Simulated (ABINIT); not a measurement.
MnAs: hubbard response calculation (part 1 of 3)

- system: MnAs (P6₃/mmc, 4 atoms in the cell)
- method: Kohn-Sham DFT of a periodic cell, PBE, DFT+U, JTH PAW PBE v2.0, spin-polarised (ABINIT 10.8.3)

The structure derives from an entry of the Crystallography Open Database.

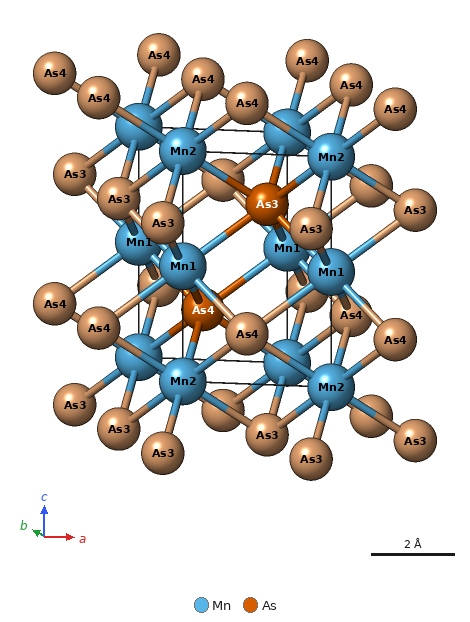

**Figure 1.** The structure (ball-and-stick view of the cell of the calculation, seen slightly off an axis; neighbours outside the cell are drawn fainter; atoms are numbered from 1 in the order of the input). An atom can appear more than once, as a periodic image.

### Key numbers

| quantity | value |
| --- | --- |
| outcome | converged |
| space group (tolerance 0.01 Å) | P6₃/mmc (194) |
| electrons treated | 60 |
| free energy | −11893.1585 eV |
| Fermi energy | 8.118 eV |
| gap on the k-point mesh | 0.39 eV |
| net moment of the cell | 0.63 μB |
| pressure | −6.32 GPa |
| largest force (length of the vector) | under 0.001 eV/Å |
| hardware | 1 thread of Arm Neoverse V1, 112 GiB of memory available, shared host |
| wall time | 2.1 min |
| peak memory | 0.21 GiB |

### Notes

Settings noted for this run: k set to [1, 1, 1] (from [4, 4, 2]); ecut_ha set to 33.0 (from 22); width set to 0.2 (from 0.05). The settings depart from the standard set-up of this series, which can bear on the numbers. Points of doubt noted for this run: cell small for linear response. The mesh needn't hold the band edges, so the true gap of this method can differ.

### The input
```
ndtset 2

pp_dirpath "./"
pseudos "Mn.GGA_PBE-JTH.xml, As.GGA_PBE-JTH.xml"

structure "poscar:POSCAR"
natom 4

ecut 33.0
pawecutdg 55.0
pawxcdev 0

kptopt 2
ngkpt 1 1 1
nshiftk 1
shiftk 0.0 0.0 0.0

ixc 11

nband 38
occopt 3
tsmear 0.2 eV

nsppol 2
spinat
     0.0000000000     0.0000000000     4.0000000000
     0.0000000000     0.0000000000     4.0000000000
     0.0000000000     0.0000000000     0.0000000000
     0.0000000000     0.0000000000     0.0000000000
nsym 1

usepawu 1
lpawu 2 -1
upawu 0.0 0.0 eV
jpawu 0.0 0.0 eV
dmatpuopt 3

nstep 120
tolvrs 1.0e-9

prteig 0
prtebands 0
prtden 0
prtwf 0

irdwfk 1
macro_uj 1
pawujat 1
pawujv1 -0.1 eV
pawujv2 0.1 eV
```

### File POSCAR
```
MnAs
1.0
    3.7100000000      0.0000000000      0.0000000000
   -1.8550000000      3.2129542480      0.0000000000
    0.0000000000      0.0000000000      5.6910000000
Mn As
2 2
Direct
    0.0000000000      0.0000000000      0.5000000000  Mn
    0.0000000000      0.0000000000      0.0000000000  Mn
    0.6666666667      0.3333333333      0.7500000000  As
    0.3333333333      0.6666666667      0.2500000000  As
```

### File gs.abi
```
pp_dirpath "./"
pseudos "Mn.GGA_PBE-JTH.xml, As.GGA_PBE-JTH.xml"

structure "poscar:POSCAR"
natom 4

ecut 33.0
pawecutdg 55.0
pawxcdev 0

kptopt 2
ngkpt 1 1 1
nshiftk 1
shiftk 0.0 0.0 0.0

ixc 11

nband 38
occopt 3
tsmear 0.2 eV

nsppol 2
spinat
     0.0000000000     0.0000000000     4.0000000000
     0.0000000000     0.0000000000     4.0000000000
     0.0000000000     0.0000000000     0.0000000000
     0.0000000000     0.0000000000     0.0000000000
nsym 1

usepawu 1
lpawu 2 -1
upawu 0.0 0.0 eV
jpawu 0.0 0.0 eV
dmatpuopt 3

nstep 120
tolvrs 1.0e-9

prteig 0
prtebands 0
prtden 0
```

Launched with:
```bash
abinit gs.abi > log 2>&1
ln -s gso_WFK runi_DS1_WFK
ln -s gso_WFK runi_DS2_WFK
abinit run.abi > log 2>&1
lruj runo_DS1_LRUJ.nc runo_DS2_LRUJ.nc > lruj.log 2>&1
```

### Log
```
.Version 10.8.3 of ABINIT
 DATASET    1 : space group P1 (#  1); Bravais aP (primitive triclinic)
================================================================================
 Values of the parameters that define the memory need for DATASET  1.
     intxc =       0    ionmov =       0      iscf =      17    lmnmax =      18
     lnmax =       6     mgfft =      60  mpssoang =       3    mqgrid =    3591
     natom =       4  nloc_mem =       2    nspden =       2   nspinor =       1
    nsppol =       2      nsym =       1    n1xccc =       1    ntypat =       2
    occopt =       3   xclevel =       2
       mpw =        2057          nfft =       96000          nkpt =           1
 PAW method is used; the additional fine FFT grid is defined by:
   mgfftf=        72    nfftf =    165888
================================================================================
================================================================================

 DATASET    2 : space group P1 (#  1); Bravais aP (primitive triclinic)
================================================================================
 Values of the parameters that define the memory need for DATASET  2.
     intxc =       0    ionmov =       0      iscf =      17    lmnmax =      18
     lnmax =       6     mgfft =      60  mpssoang =       3    mqgrid =    3591
     natom =       4  nloc_mem =       2    nspden =       2   nspinor =       1
    nsppol =       2      nsym =       1    n1xccc =       1    ntypat =       2
    occopt =       3   xclevel =       2
       mpw =        2057          nfft =       96000          nkpt =           1
 PAW method is used; the additional fine FFT grid is defined by:
   mgfftf=        72    nfftf =    165888
================================================================================
================================================================================

--------------------------------------------------------------------------------
------------- Echo of variables that govern the present computation ------------
--------------------------------------------------------------------------------
 -outvars: echo values of preprocessed input variables --------
            acell      1.0000000000E+00  1.0000000000E+00  1.0000000000E+00 Bohr
              amu      5.49380500E+01  7.49215900E+01
         atvshift1      -0.00367   -0.00367   -0.00367   -0.00367   -0.00367
                        -0.00367   -0.00367   -0.00367   -0.00367   -0.00367
                         0.00000    0.00000    0.00000    0.00000    0.00000
                         0.00000    0.00000    0.00000    0.00000    0.00000
                         0.00000    0.00000    0.00000    0.00000    0.00000
                         0.00000    0.00000    0.00000    0.00000    0.00000
                         0.00000    0.00000    0.00000    0.00000    0.00000
                         0.00000    0.00000    0.00000    0.00000    0.00000
         atvshift2       0.00367    0.00367    0.00367    0.00367    0.00367
                         0.00367    0.00367    0.00367    0.00367    0.00367
                         0.00000    0.00000    0.00000    0.00000    0.00000
                         0.00000    0.00000    0.00000    0.00000    0.00000
                         0.00000    0.00000    0.00000    0.00000    0.00000
                         0.00000    0.00000    0.00000    0.00000    0.00000
                         0.00000    0.00000    0.00000    0.00000    0.00000
                         0.00000    0.00000    0.00000    0.00000    0.00000
           diemix      4.50000000E-01
        dmatpuopt           3
             ecut      3.30000000E+01 Hartree
           irdwfk           1
              ixc          11
           jdtset        1    2
           kptopt           2
         kptrlatt        1    0    0      0    1    0      0    0    1
          kptrlen      7.01088393E+00
            lpawu           2      -1
         macro_uj        1
            natom           4
            nband          38
        natvshift        5
           ndtset           2
            ngfft          40      40      60
          ngfftdg          48      48      72
             nkpt           1
           nspden           2
           nsppol           2
            nstep         120
             nsym           1
           ntypat           2
           occopt           3
        pawecutdg      5.50000000E+01 Hartree
           pawujv1    -3.6749322176E-03 Hartree
           pawujv2     3.6749322176E-03 Hartree
         pawxcdev           0
           prtden           0
        prtebands           0
           prteig           0
            prtwf           0
            rprim      7.0108839271E+00  0.0000000000E+00  0.0000000000E+00
                      -3.5054419636E+00  6.0716035838E+00  0.0000000000E+00
                       0.0000000000E+00  0.0000000000E+00  1.0754431383E+01
          spgroup           1
           spinat      0.0000000000E+00  0.0000000000E+00  4.0000000000E+00
                       0.0000000000E+00  0.0000000000E+00  4.0000000000E+00
                       0.0000000000E+00  0.0000000000E+00  0.0000000000E+00
                       0.0000000000E+00  0.0000000000E+00  0.0000000000E+00
           tolvrs      1.00000000E-09
           tsmear      7.34986444E-03 Hartree
            typat      1  1  2  2
          usepawu           1
           useylm           1
           xangst      0.0000000000E+00  0.0000000000E+00  2.8455000000E+00
                       0.0000000000E+00  0.0000000000E+00  0.0000000000E+00
                       1.8550000002E+00  1.0709847492E+00  4.2682500000E+00
                      -1.8549997266E-10  2.1419694988E+00  1.4227500000E+00
            xcart      0.0000000000E+00  0.0000000000E+00  5.3772156913E+00
                       0.0000000000E+00  0.0000000000E+00  0.0000000000E+00
                       3.5054419639E+00  2.0238678611E+00  8.0658235369E+00
                      -3.5054414468E-10  4.0477357227E+00  2.6886078456E+00
             xred      0.0000000000E+00  0.0000000000E+00  5.0000000000E-01
                       0.0000000000E+00  0.0000000000E+00  0.0000000000E+00
                       6.6666666670E-01  3.3333333330E-01  7.5000000000E-01
                       3.3333333330E-01  6.6666666670E-01  2.5000000000E-01
            znucl       25.00000   33.00000

================================================================================

 chkinp: Checking input parameters for consistency, jdtset=   1.

 chkinp: Checking input parameters for consistency, jdtset=   2.

================================================================================
== DATASET  1 ==================================================================

--- !DatasetInfo
iteration_state: {dtset: 1, }
dimensions: {natom: 4, nkpt: 1, mband: 38, nsppol: 2, nspinor: 1, nspden: 2, mpw: 2057, }
cutoff_energies: {ecut:  33.0, pawecutdg:  55.0, }
electrons: {nelect:   6.00000000E+01, charge:   0.00000000E+00, occopt:   3.00000000E+00, tsmear:   7.34986444E-03, }
meta: {optdriver: 0, ionmov: 0, optcell: 0, iscf: 17, paral_kgb: 0, }
...

 Exchange-correlation functional for the present dataset will be:
  GGA: Perdew-Burke-Ernzerhof functional - ixc=11
  J.P.Perdew, K.Burke, M.Ernzerhof, PRL 77, 3865 (1996)

 Real(R)+Recip(G) space primitive vectors, cartesian coordinates (Bohr,Bohr^-1):
 R(1)=  7.0108839  0.0000000  0.0000000  G(1)=  0.1426354  0.0823506  0.0000000
 R(2)= -3.5054420  6.0716036  0.0000000  G(2)=  0.0000000  0.1647011  0.0000000
 R(3)=  0.0000000  0.0000000 10.7544314  G(3)=  0.0000000  0.0000000  0.0929849
 Unit cell volume ucvol=  4.5778719E+02 bohr^3
 Angles (23,13,12)=  9.00000000E+01  9.00000000E+01  1.20000000E+02 degrees

 Coarse grid specifications (used for wave-functions):

 getcut: wavevector=  0.0000  0.0000  0.0000  ngfft=  40  40  60
         ecut(hartree)=     33.000   => boxcut(ratio)=   2.15745

 Fine grid specifications (used for densities):

 getcut: wavevector=  0.0000  0.0000  0.0000  ngfft=  48  48  72
         ecut(hartree)=     55.000   => boxcut(ratio)=   2.00539

--- Pseudopotential description ------------------------------------------------
- pspini: atom type   1  psp file is ./Mn.GGA_PBE-JTH.xml
 Pseudopotential format is: paw10
 basis_size (lnmax)=  6 (lmn_size= 18), orbitals=   0   0   1   1   2   2
 Spheres core radius: rc_sph= 2.11191681
 Shapefunction is SIN type: shapef(r)=[sin(pi*r/rshp)/(pi*r/rshp)]**2
 Radius for shape functions =  1.80270168
 Compensation charge density is not taken into account in XC energy/potential

- pspini: atom type   2  psp file is ./As.GGA_PBE-JTH.xml
 Pseudopotential format is: paw10
 basis_size (lnmax)=  6 (lmn_size= 18), orbitals=   0   0   1   1   2   2
 Spheres core radius: rc_sph= 2.10391912
 Shapefunction is BESSEL type: shapef(r,l)=aa(1,l)*jl(q(1,l)*r)+aa(2,l)*jl(q(2,l)*r)
 Radius for shape functions =  1.70360438
 Compensation charge density is not taken into account in XC energy/potential

   6.39314223E+03                                ecore*ucvol(ha*bohr**3)
--------------------------------------------------------------------------------

-inwffil : will read wavefunctions from disk file runi_DS1_WFK

 ******************************************
 DFT+U Method used: FLL
 ******************************************

================================================================================

--- !BeginCycle
iteration_state: {dtset: 1, }
solver: {iscf: 17, nstep: 120, nline: 4, wfoptalg: 10, }
tolerances: {tolvrs: 1.00E-09, }
...
```
